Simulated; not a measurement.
**Single-point calculation, with input and output: WC (part 1 of 2)**

WC (slab, 32 atoms in the cell), computed with DFT PBE, scalar-relativistic, plane waves, PAW, no spin polarisation.

The structure derives from an entry of the Crystallography Open Database. It belongs to a series of runs on one base structure; here: the slab at its places in the relaxed adsorbed structure. Figures and captions count atoms from 1; the log counts them from 0 in places.

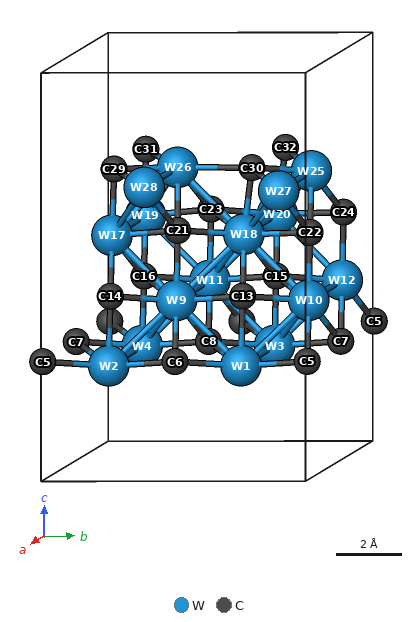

Fig. 1: The structure as given in the input (ball-and-stick view of the cell of the calculation, with the vacuum cut short, seen slightly off an axis; atoms are numbered from 1 in the order of the input). An atom can appear more than once, as a periodic image.

### Results in brief

```json
{"quantity": "outcome", "value": "converged"}
{"quantity": "electrons treated", "value": "288"}
{"quantity": "free energy", "value": "−170154.8590 eV"}
{"quantity": "work function, top face", "value": "4.35 eV"}
{"quantity": "work function, bottom face", "value": "4.09 eV"}
{"quantity": "Fermi energy", "value": "3.622 eV"}
{"quantity": "gap on the k-point mesh", "value": "none (metallic)"}
{"quantity": "work function (upper face)", "value": "4.35 eV"}
{"quantity": "largest force (length of the vector)", "value": "2.037 eV/Å"}
{"quantity": "hardware", "value": "4 threads of Intel Xeon (Granite Rapids), 32 GiB of memory available, shared host"}
{"quantity": "wall time", "value": "26 s (CPU time 99 s)"}
{"quantity": "peak memory", "value": "3.5 GiB"}
```

### Notes

Spin–orbit coupling is left out, which matters for W.

### Input
```yaml
crystal:
  lattice:
    - [5.8435433027, 0.0, 0.0]
    - [-2.9217716513, 7.6179795932, 0.0]
    - [0.0, 0.0, 23.9891954574]
  atoms:
    - { symbol: W, position: [0.8603250659, 0.7206501318, 0.333483464] }
    - { symbol: W, position: [0.8603250659, 0.2206501318, 0.333483464] }
    - { symbol: W, position: [0.3603250659, 0.7206501318, 0.333483464] }
    - { symbol: W, position: [0.3603250659, 0.2206501318, 0.333483464] }
    - { symbol: C, position: [0.0037125768, 0.0074251537, 0.3466235801] }
    - { symbol: C, position: [0.0037125768, 0.5074251537, 0.3466235801] }
    - { symbol: C, position: [0.5037125768, 0.0074251537, 0.3466235801] }
    - { symbol: C, position: [0.5037125769, 0.5074251537, 0.3466235801] }
    - { symbol: W, position: [0.7206501318, 0.4413002635, 0.4123241607] }
    - { symbol: W, position: [0.7206501317, 0.9413002635, 0.4123241607] }
    - { symbol: W, position: [0.2206501317, 0.4413002635, 0.4123241607] }
    - { symbol: W, position: [0.2206501317, 0.9413002635, 0.4123241607] }
    - { symbol: C, position: [0.8640376428, 0.7280752855, 0.4254642767] }
    - { symbol: C, position: [0.8640376428, 0.2280752855, 0.4254642767] }
    - { symbol: C, position: [0.3640376428, 0.7280752855, 0.4254642767] }
    - { symbol: C, position: [0.3640376428, 0.2280752855, 0.4254642767] }
    - { symbol: W, position: [0.5812843482, 0.1622553764, 0.4909909852] }
    - { symbol: W, position: [0.5805341294, 0.6606064662, 0.4922633365] }
    - { symbol: W, position: [0.0811805695, 0.1620724516, 0.4906064012] }
    - { symbol: W, position: [0.0805259886, 0.6606576333, 0.4922395025] }
    - { symbol: C, position: [0.7234087129, 0.4467976915, 0.5048162325] }
    - { symbol: C, position: [0.7236291764, 0.9468878412, 0.5021205518] }
    - { symbol: C, position: [0.2229397455, 0.4459312397, 0.5063143761] }
    - { symbol: C, position: [0.2232027549, 0.946825877, 0.5021534023] }
    - { symbol: W, position: [0.4405279322, 0.8804160766, 0.5683154338] }
    - { symbol: W, position: [0.4373844527, 0.3741840456, 0.5729955225] }
    - { symbol: W, position: [0.9419703063, 0.8838581172, 0.5682736646] }
    - { symbol: W, position: [0.936993187, 0.3742645824, 0.5730528646] }
    - { symbol: C, position: [0.5854243721, 0.17133426, 0.5787792798] }
    - { symbol: C, position: [0.5986511001, 0.6956595861, 0.5811447459] }
    - { symbol: C, position: [0.0818824497, 0.1637357983, 0.57807005] }
    - { symbol: C, position: [0.0973882065, 0.6955926338, 0.5811540266] }
basis:
  ecutwfc: 420
kpoints:
  mp_grid: { grid: [4, 3, 1] }
hamiltonian:
  xc: pbe
scf:
  occupations: { method: gaussian, width: 0.1 }
output:
  forces: true
  eigenvalues: true
  write_density: true
  volumetric_format: npy
efield:
  axis: 3
  dipole_correction: true
  ramp_width: 0.04
```

Command:
```bash
dft run input.yaml --threads 4 --pin off --max-ram 10240MiB --backend cpu --events-out ev --progress --plain --runs-dir out
```

### The program's output
```
Engine: dft, x86_64-unknown-linux-gnu
Pseudopotentials: kind: paw
Pseudopotential: W, paw, valence charge 14, recommended cutoff 420 eV (normal), W.paw
Pseudopotential: C, paw, valence charge 4, recommended cutoff 420 eV (normal), C.paw
Functional definition: PBE
  parameter kappa = 0.804
  parameter beta = 0.06672455060314922
  exchange = pbe_x(kappa = kappa, mu = beta*pi^2/3)
  correlation = pbe_c(beta = beta)
Crystal: 32 atoms, lattice volume = 1067.903 Å³
Basis set: ecut = 420 eV, 20961 PW (Γ), exchange–correlation on 80×120×324 points (8 copies of the dense FFT grid, shifted against one another)
Bands: 176, of which v1, the nominal top of the filled ones, is band 144 counted from 1 (143 counted from 0)
Symmetry: 1 space group operations
Space group: P1 (ITA 1), of the structure as read, at distance tolerance 1.0e-4 Å
k-points: 7 of 12 (time reversal used)
Non-local potential: W, projectors of the file, l = 0: 3, l = 1: 2, l = 2: 2, l = 3: 1
Non-local potential: C, projectors of the file, l = 0: 2, l = 1: 2, l = 2: 1
PAW form: soft (Blöchl's): semilocal exchange-correlation on the pseudo side does not see the compensation charge
PAW one-centre angular grid: W, 590 points (default); XC on 64 Gauss nodes
PAW one-centre angular grid: C, 110 points (default); XC on 64 Gauss nodes
Initial density: superposition of atomic densities (neutral atoms: chi_scale 0, normalization atom), corrected by the library's trained network
Initial wavefunctions: pseudopotential atomic-orbital guess
Functional: x = pbe(κ = 0.804, μ = 0.2195149727645171), c = pbe(β = 0.06672455060314922)
SCF iter   1: F=—  HF=-170154.871814 eV  |F-HF|=—  |Δ(HF+E_count)|=         —  Δρ=5.82e-3  dr2=1.09e0  ethr=1.77e-3  p=-0.150 e·Å  D=-2.54e-2 V/Å  ΔV_dip=0.61 eV  dr2_dipole=3.35e-1  V_vac-E_F(+/−)=4.71/4.10 eV  ⟨swp⟩=8.4  Hψ=6354  notcnv=0  defer=14
efield: sawtooth ramp at fractional position 0.9373 (placed from the atoms, in the widest stretch of the axis that holds none; the zero of the levels goes with the place), width 0.0400; the density the first Hamiltonian is built on has a dipole p = -0.150 e·Å; the dipole correction subtracts the counter field D = -2.54e-2 V/Å, which shifts the + side's vacuum level by +0.61 eV against the − side's; the planar-averaged density in the ramp window peaks in size at 8.8e-6 e/Å³
preconditioner: auto → LDOS  [metal: Δε(μ)=0.058 eV  Ē_g=7.083 eV  σ=0.100 eV  W_gap=0.31  n_scr=178 (ndim 8)  ℏωp=14.4 eV  f_vac=0.601  D(μ)=13.40/eV (n_scr^D=56)  β→1.0]
SCF iter   2: F=—  HF=-170154.919891 eV  |F-HF|=—  |Δ(HF+E_count)|=   4.81e-2  Δρ=3.53e-3  dr2=1.04e0  ethr=3.77e-4  p=0.007 e·Å  D=1.23e-3 V/Å  ΔV_dip=-0.03 eV  dr2_dipole=3.32e-1  V_vac-E_F(+/−)=4.07/4.10 eV  ⟨swp⟩=2.6  Hψ=1918  notcnv=0  defer=153
SCF iter   3: F=—  HF=-170154.853890 eV  |F-HF|=—  |Δ(HF+E_count)|=   6.60e-2  Δρ=8.78e-4  dr2=6.52e-2  ethr=3.61e-4  p=-0.077 e·Å  D=-1.31e-2 V/Å  ΔV_dip=0.31 eV  dr2_dipole=2.88e-2  V_vac-E_F(+/−)=4.39/4.08 eV  ⟨swp⟩=2.0  Hψ=1449  notcnv=0  defer=153
SCF iter   4: F=—  HF=-170154.858670 eV  |F-HF|=—  |Δ(HF+E_count)|=   4.78e-3  Δρ=4.47e-4  dr2=9.76e-3  ethr=2.27e-5  p=-0.066 e·Å  D=-1.13e-2 V/Å  ΔV_dip=0.27 eV  dr2_dipole=2.64e-3  V_vac-E_F(+/−)=4.36/4.09 eV  ⟨swp⟩=2.0  Hψ=1226  notcnv=0  defer=153
SCF iter   5: F=—  HF=-170154.857988 eV  |F-HF|=—  |Δ(HF+E_count)|=   6.82e-4  Δρ=1.16e-4  dr2=2.09e-4  ethr=3.39e-6  p=-0.062 e·Å  D=-1.05e-2 V/Å  ΔV_dip=0.25 eV  dr2_dipole=1.63e-5  V_vac-E_F(+/−)=4.34/4.09 eV  ⟨swp⟩=2.0  Hψ=1534  notcnv=0  defer=153
SCF iter   6: F=—  HF=-170154.858131 eV  |F-HF|=—  |Δ(HF+E_count)|=   1.43e-4  Δρ=5.24e-5  dr2=5.65e-5  ethr=7.25e-8  p=-0.062 e·Å  D=-1.06e-2 V/Å  ΔV_dip=0.25 eV  dr2_dipole=2.03e-6  V_vac-E_F(+/−)=4.34/4.09 eV  ⟨swp⟩=3.0  Hψ=2189  notcnv=0  defer=153
SCF iter   7: F=—  HF=-170154.859031 eV  |F-HF|=—  |Δ(HF+E_count)|=   9.00e-4  Δρ=2.38e-5  dr2=1.19e-5  ethr=1.96e-8  p=-0.063 e·Å  D=-1.07e-2 V/Å  ΔV_dip=0.26 eV  dr2_dipole=6.55e-7  V_vac-E_F(+/−)=4.34/4.09 eV  ⟨swp⟩=3.0  Hψ=2202  notcnv=0  defer=126
SCF iter   8: F=—  HF=-170154.859034 eV  |F-HF|=—  |Δ(HF+E_count)|=   3.24e-6  Δρ=8.40e-6  dr2=1.81e-6  ethr=4.12e-9  p=-0.063 e·Å  D=-1.07e-2 V/Å  ΔV_dip=0.26 eV  dr2_dipole=8.53e-8  V_vac-E_F(+/−)=4.34/4.09 eV  ⟨swp⟩=2.3  Hψ=1953  notcnv=0  defer=126
SCF iter   9: F=—  HF=-170154.859035 eV  |F-HF|=—  |Δ(HF+E_count)|=   9.71e-7  Δρ=3.47e-6  dr2=2.65e-7  ethr=6.30e-10  p=-0.063 e·Å  D=-1.07e-2 V/Å  ΔV_dip=0.26 eV  dr2_dipole=2.90e-8  V_vac-E_F(+/−)=4.35/4.09 eV  ⟨swp⟩=2.4  Hψ=1859  notcnv=0  defer=126
SCF iter  10: F=-170154.859035 eV  HF=-170154.859035 eV  |F-HF|=4.57e-8  |Δ(HF+E_count)|=   1.76e-7  Δρ=1.40e-6  dr2=4.70e-8  ethr=3.47e-11  p=-0.063 e·Å  D=-1.07e-2 V/Å  ΔV_dip=0.26 eV  dr2_dipole=1.54e-10  V_vac-E_F(+/−)=4.35/4.09 eV  ⟨swp⟩=17.9  Hψ=6579  notcnv=0
SCF 1 converged in 10 iterations: F = -170154.859035 eV  dr2 = 4.70e-8
  greatest PAW one-centre occupation: 1.000 electrons in one spin orbital (limit 2), on the W atom at site 19 (counted from 0), in its partial waves of l = 0
```

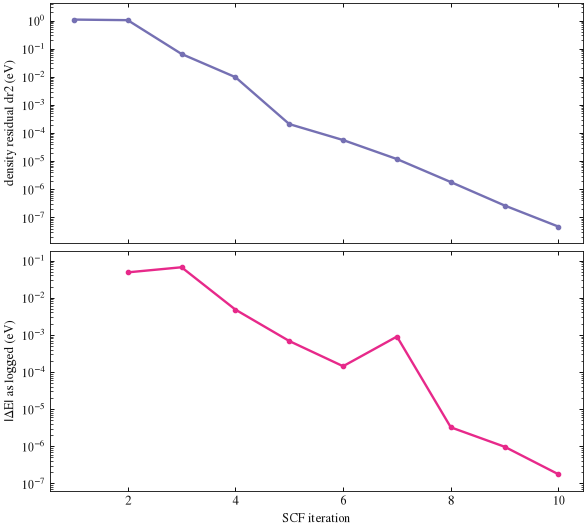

Fig. 2: Convergence of the self-consistent field: density residual dr2 and size of the energy change against the SCF iteration. The residual falls at every step.

```
SCF converged after 10 iterations
Free energy (F): -170154.859035 eV
Harris-Foulkes:  -170154.859035 eV  (|F-HF|=4.57e-8)
Internal energy: -170154.779124 eV  (E = F + TS)
E sigma→0 (E₀):  -170154.819080 eV
Entropy (-TS):   -0.079911 eV (-2.497 meV/atom)
Fermi energy:    3.622120 eV
Dipole field:    D = -0.010711 V/Å  (p = -0.063211 e·Å, saw-weighted, corrected)
Work function:   Φ+ = 4.3452 eV   Φ− = 4.0883 eV
Levels:          The Fermi level and band energies are counted from a zero that moves with the ramp; work functions are not
--- Per-component energies (eV) ---
  E_band       = -5814.621177
  E_kinetic    = 8582.480143
  E_local      = -331237.916586  (includes V_loc(G=0)·N_el)
  E_nonlocal   = 423.898464
  E_hartree    = 161631.584822
  E_xc         = -5024.120849
  E_vxc        = -4752.492211  (∫ρ·V_xc dr)
  E_paw        = -138576.144770  (= ΣΔE_a)
  E_vpaw       = -2093.607434  (= ΣTr[D̂ρ^β])
  E_aug_tail   = -0.000820  (compensation charges beyond the density's cutoff)
  E_efield     = 0.000339  (sawtooth field / dipole correction)
  E_vefield    = -0.196817  (∫n·V_field dr)
  E_ewald      = 134045.440133
  E_smearing   = -0.079911  (= −TS)
  E_closure    = -0.000000  (closes the sum)
  Σ components = -170154.859035   (vs F -170154.859035, Δ=0.00e0)
--- Forces (eV/Å), atoms counted from 1 ---
  atom   1  W      0.00395165    -0.22982891     1.76094155
  atom   2  W      0.00429041    -0.22701403     1.74286003
  atom   3  W      0.00216697    -0.21060811     1.79462074
  atom   4  W      0.01184997    -0.21875028     1.74199861
  atom   5  C      0.00324361     0.03410998    -0.38566648
  atom   6  C      0.01770495     0.02062251    -0.32491650
  atom   7  C      0.00657683     0.04714310    -0.39093896
  atom   8  C     -0.00086076     0.01950851    -0.32275043
  atom   9  W     -0.01672521     0.15232306    -0.32176410
  atom  10  W     -0.00644476    -0.01317215    -0.80892462
  atom  11  W     -0.01812764     0.15886191    -0.25600716
  atom  12  W     -0.01811750    -0.01332421    -0.80903360
  atom  13  C     -0.00401507    -0.05240029    -0.72499049
  atom  14  C     -0.00952077     0.20597634    -0.96955224
  atom  15  C     -0.00302369    -0.06213794    -0.71923923
  atom  16  C      0.01595658     0.20681360    -0.96801088
  atom  17  W     -0.00968892     0.15275482     0.20546665
  atom  18  W     -0.01516981     0.09129283     0.07239114
  atom  19  W     -0.01074127     0.23013408     0.28000516
  atom  20  W      0.00237656     0.08985387     0.09000713
  atom  21  C      0.01336754    -0.13669646     0.57466305
  atom  22  C     -0.02256115     0.02492271     0.04134888
  atom  23  C      0.01271133    -0.04966912     0.07967640
  atom  24  C      0.03458538     0.02688045     0.03447390
  atom  25  W     -0.02776682    -0.00878615     0.14787017
  atom  26  W     -0.04958069    -0.60663831    -1.93127999
  atom  27  W      0.02708198    -0.56622893    -0.02265363
  atom  28  W     -0.02683923    -0.60952751    -1.94314276
  atom  29  C      0.04029705     0.86598940     0.85391650
  atom  30  C     -0.01414375    -0.47180022     0.17985281
  atom  31  C      0.00617804     1.60953590     1.11809249
  atom  32  C      0.05098607    -0.46020437     0.18073095
  max |Σ_I F_I| component: 6.39e-5 eV/Å
--- Band table (eV; the first three rows and the last of 7) ---
  k-point 0: bands = ["-70.6640", "-70.6600", "-70.6374", "-70.6342", "-70.6156", "-70.5969", "-70.5852", "-70.5669", "-70.5617", "-70.5339", "-70.4980", "-70.4725", "-70.4213", "-70.3940", "-70.3834", "-70.3583", "-35.2633", "-35.2511", "-35.2386", "-35.2213", "-35.1958", "-35.1920", "-35.1675", "-35.1564", "-35.1436", "-35.1196", "-35.0773", "-35.0698", "-35.0587", "-35.0516", "-35.0051", "-35.0035", "-35.0018", "-34.9547", "-34.9376", "-34.9156", "-34.9004", "-34.8731", "-34.8719", "-34.8213",
      "-34.7832", "-34.7670", "-34.7155", "-34.6972", "-34.6944", "-34.6870", "-34.6589", "-34.6498", "-34.6272", "-34.6242", "-34.6238", "-34.5852", "-34.5730", "-34.5716", "-34.5680", "-34.5355", "-34.5291", "-34.5119", "-34.5070", "-34.4912", "-34.4843", "-34.4682", "-34.4024", "-34.3635", "-10.4003", "-8.8893", "-8.2249", "-8.1430", "-7.7199", "-7.6748", "-7.6409", "-7.5652", "-7.5075", "-7.3657", "-7.2855", "-6.9015", "-6.8966", "-6.6107", "-6.5182", "-6.4975",
      "-3.9957", "-3.2300", "-3.1612", "-3.0577", "-2.8892", "-2.7761", "-2.6933", "-2.3405", "-2.3171", "-2.2861", "-2.2033", "-1.9551", "-1.7786", "-1.5359", "-1.4405", "-1.4299", "-1.1488", "-0.8580", "-0.7942", "-0.6286", "-0.6035", "-0.5580", "-0.4374", "-0.4079", "-0.3986", "-0.2164", "-0.1701", "0.0389", "0.0799", "0.1253", "0.1397", "0.1657", "0.2503", "0.3442", "0.3797", "0.3972", "0.4310", "0.7882", "0.9040", "1.1082",
      "1.1879", "1.2250", "1.2429", "1.4069", "1.4644", "1.4744", "1.5330", "1.6415", "1.9079", "1.9793", "2.0456", "2.0692", "2.1192", "2.3665", "2.4666", "2.4712", "2.6352", "2.6874", "2.8266", "2.9224", "3.1425", "3.6304", "3.8763", "4.0075", "4.0082", "4.1535", "4.3364", "4.4112", "4.4715", "4.5657", "4.6945", "4.8152", "4.9953", "5.1414", "5.1951", "5.2034", "5.4604", "5.4901", "5.4943", "5.5736",
      "5.8303", "5.8930", "5.9855", "6.0711", "6.6846", "6.8377", "6.8652", "6.8941", "7.0666", "7.0860", "7.1650", "7.3339", "7.3585", "7.3829", "7.4775", "7.6490"]
```
